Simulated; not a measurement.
# HW5S10 (cell with a defect): what the fields show

Input

```
crystal:
  lattice:
    - [-4.7816209852, 2.760670163, 0.0]
    - [-1.5938736617, 0.9202233877, 7.4744493329]
    - [1.5938736617, 8.2820104889, 0.0]
  atoms:
    - { symbol: W, position: [0.9993225508, 0.0020323476, 1.0] }
    - { symbol: W, position: [0.3993225508, 0.0020323476, 0.2] }
    - { symbol: W, position: [0.7993225508, 0.0020323476, 0.4] }
    - { symbol: W, position: [0.1993225508, 0.0020323476, 0.6] }
    - { symbol: W, position: [0.5993225508, 0.0020323476, 0.8] }
    - { symbol: S, position: [0.5959257293, 0.2122228121, 1.0], spin: 0.143 }
    - { symbol: S, position: [0.9959257293, 0.2122228121, 0.2], spin: 0.143 }
    - { symbol: S, position: [0.3959257293, 0.2122228121, 0.4] }
    - { symbol: S, position: [0.7959257293, 0.2122228121, 0.6] }
    - { symbol: S, position: [0.1959257293, 0.2122228121, 0.8], spin: 0.143 }
    - { symbol: S, position: [0.7360517199, 0.7918448403, 1.0], spin: 0.143 }
    - { symbol: S, position: [0.1360517199, 0.7918448403, 0.2], spin: 0.143 }
    - { symbol: S, position: [0.5360517199, 0.7918448403, 0.4] }
    - { symbol: S, position: [0.9360517199, 0.7918448403, 0.6] }
    - { symbol: S, position: [0.3360517199, 0.7918448403, 0.8], spin: 0.143 }
    - { symbol: H, position: [0.175, 0.5, 0.99375], spin: 0.143 }
  host:
    lattice:
      - [1.5938736617, 0.9202233877, 7.4744493329]
      - [-1.5938736617, 0.9202233877, 7.4744493329]
      - [0.0, -1.8404467753, 7.4744493329]
    atoms:
      - { symbol: W, position: [0.0006774492, 0.0006774492, 0.0006774492] }
      - { symbol: S, position: [0.4040742707, 0.4040742707, 0.4040742707] }
      - { symbol: S, position: [0.2639482801, 0.2639482801, 0.2639482801] }
basis:
  ecutwfc: 420
  xc_grid: 2
kpoints:
  mp_grid: { grid: [4, 3, 4], shift: [0.0, 0.0, 0.0] }
hamiltonian:
  xc: pbe
scf:
  occupations: { method: gaussian, width: 0.01 }
output:
  forces: true
  stress: false
  eigenvalues: true
  populations: true
  charged_corrections:
    defect_position: [0.175, 0.5, 0.99375]
    epsilon: [[11.5894, 0.0, 0.0], [0.0, 11.5894, 0.0], [0.0, 0.0, 3.2072]]
  write_density: true
  write_potential: true
  elf: true
  volumetric_format: npy
magnetization:
  spin_polarized: true
relax:
  adjacent_minimum: "off"
  f_tol: 0.025
  max_steps: 45
```

Launched as:

```sh
dft run input.yaml --threads 4 --pin off --max-ram 10240MiB --backend cpu --events-out ev --progress --plain --runs-dir out
```

The fields are those of the run's last geometry, not of the input's.

Spin-polarised.

Computed with an electronic-structure code, DFT PBE, scalar-relativistic, plane waves, PAW.

In a PAW calculation such maps are meaningful between the atoms, not at the nuclei.

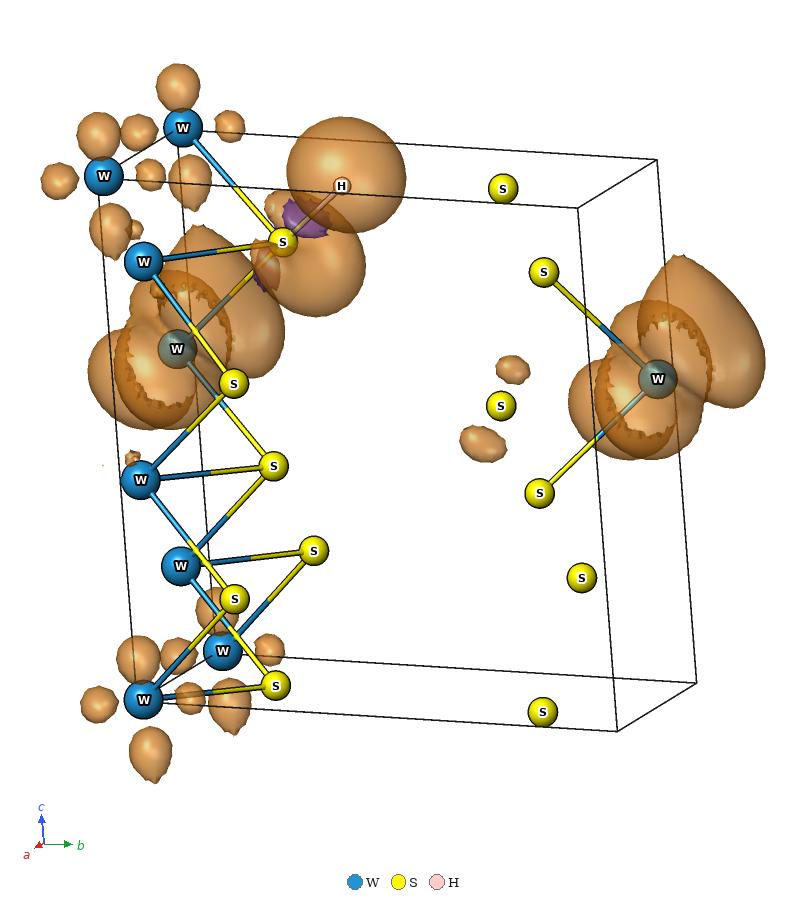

Figure 1. Isosurfaces of the spin density at +0.015 (orange) and −0.015 e/Å³ (purple), seen slightly off an axis. Sticks mark near contacts.

**Which atoms carry the moments, and with what signs?**

The spin density sits on W: +0.3 μB in one cell of 16 atoms, with smaller moments on other sites: H (up to +0.09 μB): with much of the spin spread outside that site. The cell of the calculation (16 atoms) carries 1.0 μB of net spin moment.

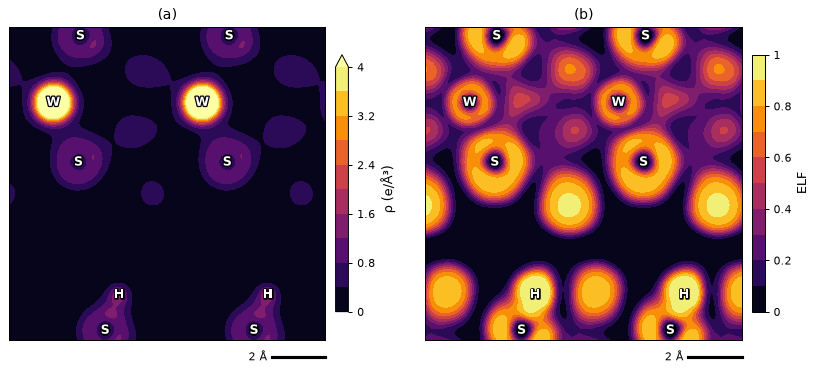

Figure 2. (a) valence pseudo-density; (b) electron localisation function on the (011̄) plane of the calculation cell.

**Interpret the plot.**

Atoms in the plane: W, S and H. S–H (1.43 Å): the density is about 1.3 e/Å³ at the midpoint; the ELF climbs to about 1 towards the hydrogen, as it does in any bond to H (an ordinary covalent bond to hydrogen). W–S (2.40 Å): ρ at the midpoint is about 0.63 e/Å³; the ELF peaks at about 0.85 in the valence shell of S, 0.8 Å from its nucleus, and is about 0.50 at the midpoint. W–S (2.67 Å): ρ at the midpoint is about 0.36 e/Å³; the ELF peaks at about 0.75 in the valence shell of S, 0.8 Å from its nucleus, and is about 0.35 at the midpoint. Between the atoms the lowest density in this plane is 0.005 e/Å³. The features right at W lie inside the PAW spheres, where the map follows smoothed inner orbitals and isn't to be read closely.

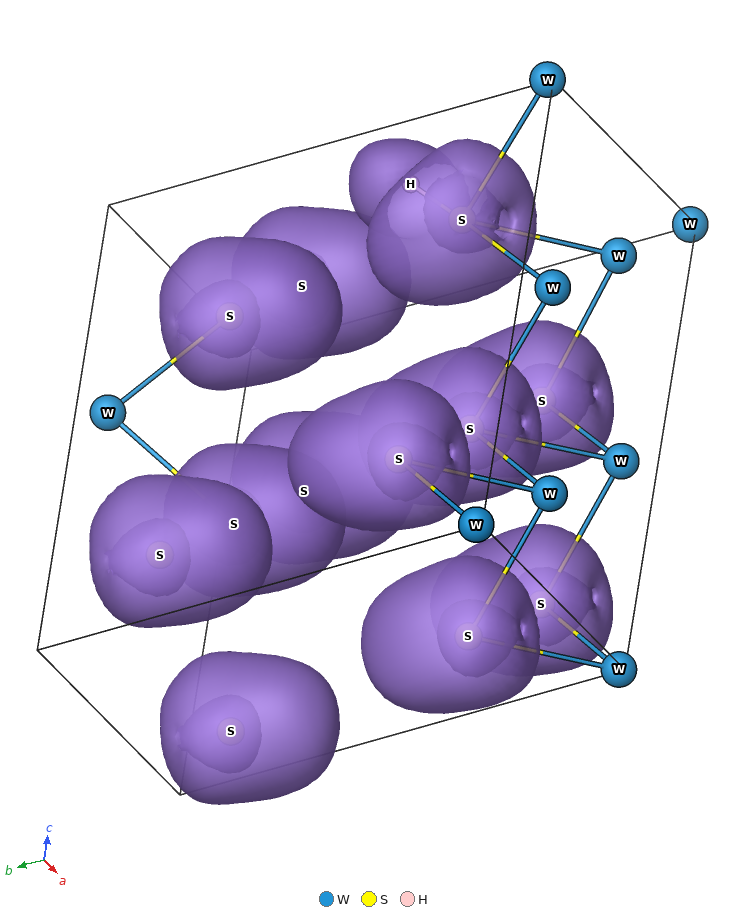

Figure 3. Isosurface of the ELF at 0.7 (purple), seen at an oblique angle. Core shells and regions of very low density are left out. Sticks mark near contacts.

**Identify the bonds, lone pairs and shells in this picture.**

The surface consists of nine regions wrapped around S (the valence shell of each) and one joined region spread over several atoms (H, S), in which their bonds and any lone pairs are merged, counted in one cell of 16 atoms. Regions shared between cells count once.

Run time: a run of the PBE relaxation behind this (16 atoms in its input) took 18 min of wall time on 4 threads of Arm Neoverse V1, with a peak memory of 1.6 GiB. The machine was shared, and the program was a development build.
